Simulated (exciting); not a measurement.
## Energy of Pb along an even scaling of the cell

System: Pb (Fd-3m, 2 atoms in the cell).
Method: Kohn-Sham DFT of a periodic cell, PBEsol, all-electron LAPW+lo, shipped species files, no spin polarisation (exciting sodium).

The 7 runs differ only in the geometry, by an even scaling of the cell at fixed fractional positions. The structure derives from a Materials Project entry.

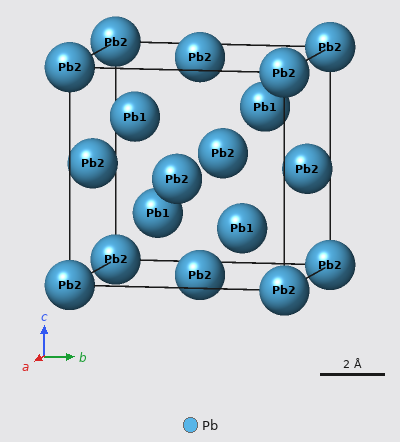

Figure 1. The structure of run 4 (spheres-only view of the cell 4 times as large as that of the calculation, set on its symmetry axes, seen slightly off an axis; atoms are numbered from 1 in the order of the input).

**Input of run 4**
```
<input>
  <title>Pb</title>
  <structure speciespath="./" tshift="false">
    <crystal scale="1">
      <basevect>0.000000000000 6.498768247468 6.498768247468</basevect>
      <basevect>6.498768247468 0.000000000000 6.498768247468</basevect>
      <basevect>6.498768247468 6.498768247468 0.000000000000</basevect>
    </crystal>
    <species speciesfile="Pb.xml" rmt="2.3">
      <atom coord="0.250000000000 0.250000000000 0.250000000000"/>
      <atom coord="0.000000000000 0.000000000000 0.000000000000"/>
    </species>
  </structure>
  <groundstate do="fromscratch" ngridk="7 7 7" rgkmax="9" gmaxvr="14" lmaxapw="10" lmaxmat="10" lmaxvr="8" xctype="GGA_PBE_SOL" stype="Fermi Dirac" swidth="0.00183747" nempty="10" ValenceRelativity="iora*" epsengy="1e-05" epspot="1e-05" maxscl="60" tforce="true" outputlevel="normal"/>
</input>
```

Command:
```bash
OMP_NUM_THREADS=1 exciting_smp
```

Lattice vectors (Å) and fractional positions of run 4:
```
   0.000000    3.439000    3.439000
   3.439000    0.000000    3.439000
   3.439000    3.439000    0.000000
Pb  0.250000  0.250000  0.250000
Pb  0.000000  0.000000  0.000000
```

Run 5 has the same physical settings and fractional positions; its lattice vectors (Å) are:
```
   0.000000    3.461776    3.461776
   3.461776    0.000000    3.461776
   3.461776    3.461776    0.000000
```

**Results, with one run withheld**

```csv
run,volume per atom (Å³),"free energy per atom, from the lowest run given (meV)"
1,38.232,23.88
2,39.045,11.43
3,39.859,4.35
4,40.672,0.00
5,41.486,?
6,42.299,1.41
7,43.112,6.20
```

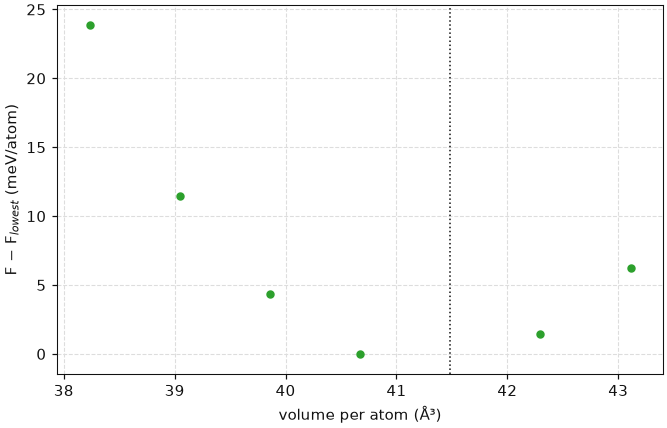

Figure 2. Free energy per atom of the runs given; the dotted line marks run 5.

Fit the runs given and predict run 5.

A cubic polynomial in V^(−2/3) (the Birch–Murnaghan form), fitted to the 6 runs given, misses them by at most 0.33 meV per atom. With x = V^(−2/3) − 0.08483 Å⁻², it reads F = 0.70184 + 2702.7 x + 1.2687e+06 x² + 1.4462e+07 x³ (meV per atom). At run 5 it gives −0.65 meV per atom, and the run itself gives −1.33. The fit has its minimum at 41.263 Å³ per atom, where V d²F/dV² gives 29.6 GPa: the bulk modulus at this level, since symmetry fixes the shape and the positions.

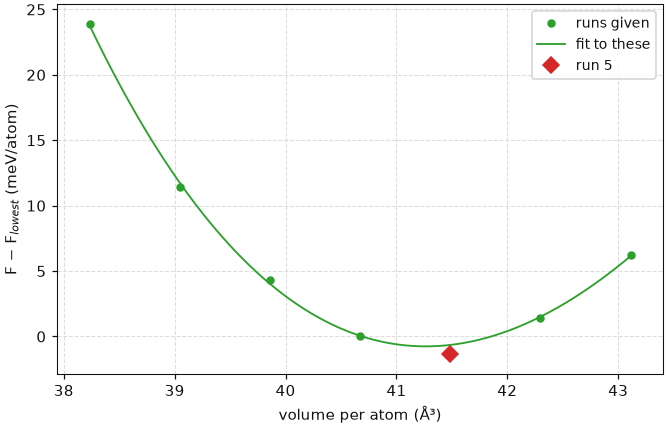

Figure 3. The fit and the withheld run.

**Some lines of the output (run 5)**
```
[...]
 DOS at Fermi energy (states/Ha/cell)       :        22.58189941
 Absolute change in total energy   (target) :  0.121942E-03  ( 0.100000E-04)
 Total energy                               :    -41846.09053082
 DOS at Fermi energy (states/Ha/cell)       :        22.58187744
 Absolute change in total energy   (target) :  0.217823E-04  ( 0.100000E-04)
 Total energy                               :    -41846.09053418
 Fermi energy                               :         0.14870609
 DOS at Fermi energy (states/Ha/cell)       :        22.58190340
 Absolute change in total energy   (target) :  0.335561E-05  ( 0.100000E-04)
 Total energy                               :    -41846.09053236
 DOS at Fermi energy (states/Ha/cell)       :        22.58190389
 Absolute change in total energy   (target) :  0.181801E-05  ( 0.100000E-04)
 Total energy                               :    -41846.09053040
 DOS at Fermi energy (states/Ha/cell)       :        22.58190460
```

Notes: Spin–orbit coupling is left out, which matters for Pb.

Wall time of the runs with 2 atoms in the input: PBEsol equation of state (6 runs), 1.7 to 2.2 min each; PBEsol single point, 2 min. They ran on one thread of AMD EPYC 7R43 (Zen 3). This isn't a like-for-like benchmark. The hosts were shared with other jobs.
